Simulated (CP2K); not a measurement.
## Se: 6 runs along one coordinate

System: Se (P3₁21, 3 atoms in the cell).
Method: Kohn-Sham DFT of a periodic cell, PBEsol, GTH-PBE with UZH-TZVP basis, no spin polarisation (CP2K 2026.2).

The 6 runs differ only in the geometry, by an even scaling of the cell at fixed fractional positions. The structure derives from an entry of the Crystallography Open Database.

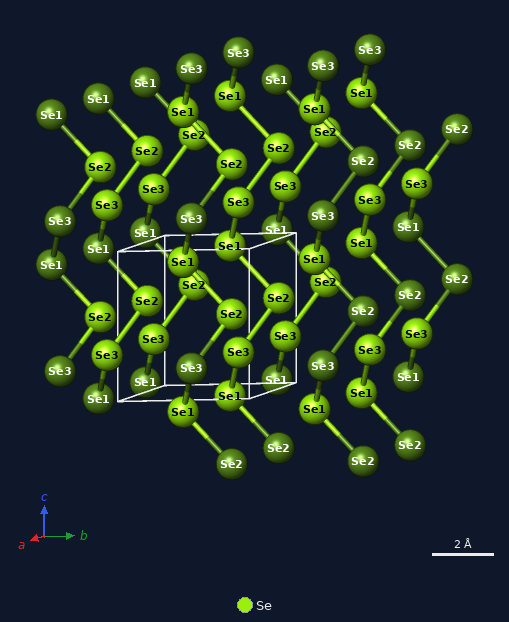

Figure 1. The structure of run 4 (ball-and-stick view of the cell of the calculation, repeated 2 × 2 × 2, seen slightly off an axis; neighbours outside the cell are drawn fainter; atoms are numbered from 1 in the order of the input). An atom can appear more than once, as a periodic image.

## Input of run 4
```
&GLOBAL
  PROJECT se_eos
  RUN_TYPE ENERGY_FORCE
  PRINT_LEVEL LOW
&END GLOBAL
&FORCE_EVAL
  METHOD QS
  STRESS_TENSOR ANALYTICAL
  &DFT
    BASIS_SET_FILE_NAME BASIS_MOLOPT_UZH
    POTENTIAL_FILE_NAME POTENTIAL_UZH
    WFN_RESTART_FILE_NAME previous-RESTART.kp
    &MGRID
      CUTOFF 450
      REL_CUTOFF 60
      NGRIDS 4
    &END MGRID
    &QS
      METHOD GPW
      EPS_DEFAULT 1.0E-10
    &END QS
    &KPOINTS
      SCHEME MONKHORST-PACK 7 7 6
      GAMMA_CENTERED T
      SYMMETRY T
      SYMMETRY_BACKEND SPGLIB
    &END KPOINTS
    &SCF
      SCF_GUESS RESTART
      EPS_SCF 1.0E-6
      MAX_SCF 100
      ADDED_MOS 12
      CHOLESKY OFF
      EPS_EIGVAL 1.0E-7
      &DIAGONALIZATION ON
        ALGORITHM STANDARD
      &END DIAGONALIZATION
      &MIXING ON
        METHOD BROYDEN_MIXING
        ALPHA 0.4
        BETA 1.5
        NBUFFER 8
      &END MIXING
      &SMEAR ON
        METHOD FERMI_DIRAC
        ELECTRONIC_TEMPERATURE [K] 580.226
      &END SMEAR
    &END SCF
    &XC
      &XC_FUNCTIONAL
        &GGA_X_PBE_SOL
        &END GGA_X_PBE_SOL
        &GGA_C_PBE_SOL
        &END GGA_C_PBE_SOL
      &END XC_FUNCTIONAL
    &END XC
    &PRINT
      &KPOINTS ON
      &END KPOINTS
      &MULLIKEN ON
      &END MULLIKEN
      &MO ON
        ENERGIES T
        OCCUPATION_NUMBERS T
        &EACH
          QS_SCF 0
        &END EACH
        ADD_LAST NUMERIC
      &END MO
    &END PRINT
  &END DFT
  &SUBSYS
    &CELL
      A 4.3951160745 0.0000000000 0.0000000000
      B -2.1975580372 3.8062821731 0.0000000000
      C 0.0000000000 0.0000000000 4.9864062541
      PERIODIC XYZ
    &END CELL
    &COORD
      Se  1.7022284557 2.9483461713 0.0000000000
      Se  -0.4953295816 0.8579360018 3.3242708362
      Se  0.9906591632 0.0000000000 1.6621354179
    &END COORD
    &KIND Se
      BASIS_SET TZVP-MOLOPT-PBE-GTH-q6
      POTENTIAL GTH-PBE-q6
    &END KIND
    &PRINT
      &ATOMIC_COORDINATES ON
      &END ATOMIC_COORDINATES
      &CELL ON
      &END CELL
    &END PRINT
  &END SUBSYS
  &PRINT
    &FORCES ON
    &END FORCES
    &STRESS_TENSOR ON
    &END STRESS_TENSOR
  &END PRINT
&END FORCE_EVAL
```

Command:
```bash
OMP_NUM_THREADS=1 cp2k.psmp -i se_eos.inp -o se_eos.out
```

Run 2 differs from it as follows:
```diff
-      A 4.3951160745 0.0000000000 0.0000000000
-      B -2.1975580372 3.8062821731 0.0000000000
-      C 0.0000000000 0.0000000000 4.9864062541
+      A 4.3071900636 0.0000000000 0.0000000000
+      B -2.1535950318 3.7301360140 0.0000000000
+      C 0.0000000000 0.0000000000 4.8866512526
-      Se  1.7022284557 2.9483461713 0.0000000000
-      Se  -0.4953295816 0.8579360018 3.3242708362
-      Se  0.9906591632 0.0000000000 1.6621354179
+      Se  1.6681747116 2.8893633564 0.0000000000
+      Se  -0.4854203202 0.8407726576 3.2577675019
+      Se  0.9708406403 0.0000000000 1.6288837507
```

## Results, with one run withheld

| run | volume per atom (Å³) | free energy per atom, from the lowest run given (meV) | pressure (GPa) | gap on the mesh (eV) |
| --- | --- | --- | --- | --- |
| 1 | 25.625 | 46.47 | 6.36 | 1.03 |
| 2 | 26.170 | ? | ? | ? |
| 3 | 26.716 | 14.08 | 3.26 | 1.08 |
| 4 | 27.806 | 0.71 | 0.75 | 1.11 |
| 5 | 28.351 | 0.00 | −0.32 | 1.11 |
| 6 | 28.896 | 2.76 | −1.28 | 1.09 |

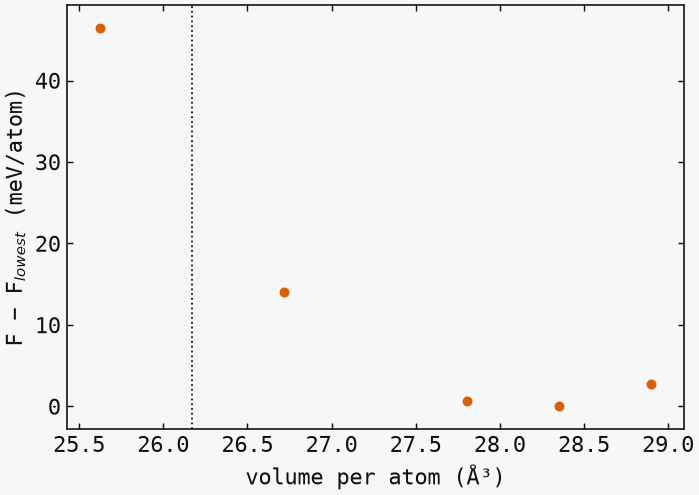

Figure 2. Free energy per atom of the runs given; the dotted line marks run 2.

Fit the runs given and predict run 2.

A cubic polynomial in V^(−2/3) (the Birch–Murnaghan form), fitted to the 5 runs given, misses them by under 0.01 meV per atom. With x = V^(−2/3) − 0.10993 Å⁻², it reads F = 3.3542 + 3616 x + 9.309e+05 x² + 1.3754e+06 x³ (meV per atom). At run 2 it gives 27.66 meV per atom, and the run itself gives 27.64. The slope of the fit gives a pressure −dF/dV of 4.73 GPa there, and the run prints 4.73 GPa. The fit has its minimum at 28.183 Å³ per atom, where V d²F/dV² gives 54.4 GPa. Cell shape and fractional positions are held, so this is the stiffness under even scaling; the relaxed bulk modulus wasn't computed and can be far lower in a crystal of layers, chains or molecules like this one. The gap on the mesh lies between 1.03 eV (run 1) and 1.11 eV (run 4); run 2 has 1.06 eV. These are gaps of this functional on this mesh, which can miss the band edges; they aren't the measured gap.

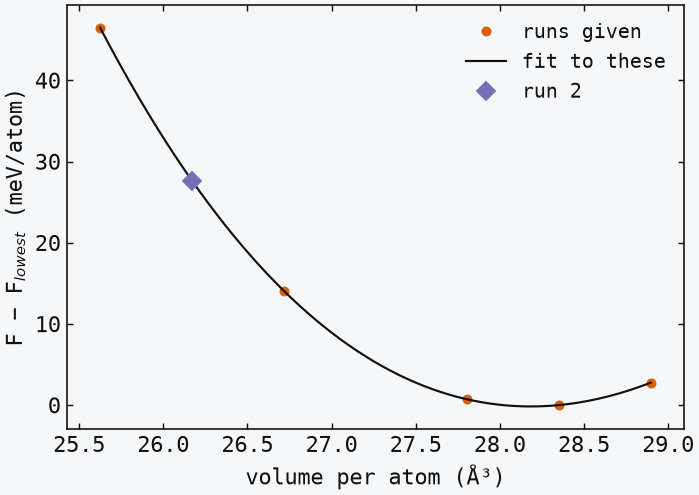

Figure 3. The fit and the withheld run.

## Some lines of the output (run 2)
```
[...]
 CELL| Volume [angstrom^3]:                                            78.510917
 CELL_REF| Volume [angstrom^3]:                                        78.510917
                        Smear method:                                FERMI_DIRAC
  Step     Update method      Time    Convergence         Total energy    Change
  Fermi energy:                                                 0.16305884851822
  Total energy:                                               -28.20992169507667
  Total energy (extrapolated to T->0):                        -28.20992167793436
 MO| E(Fermi):            0.163059 a.u.          4.437057 eV
 MO| Band gap:            0.133769 a.u.          3.640028 eV
 MO| Band gap:            0.166530 a.u.          4.531504 eV
```

Run times: 6 timed runs behind this (PBEsol single point; inputs of 3 atoms) needed 9.6 to 12 s of wall time each (median 12 s), on one thread of Arm Neoverse V1. The hosts were shared with other jobs, which can slow a run.
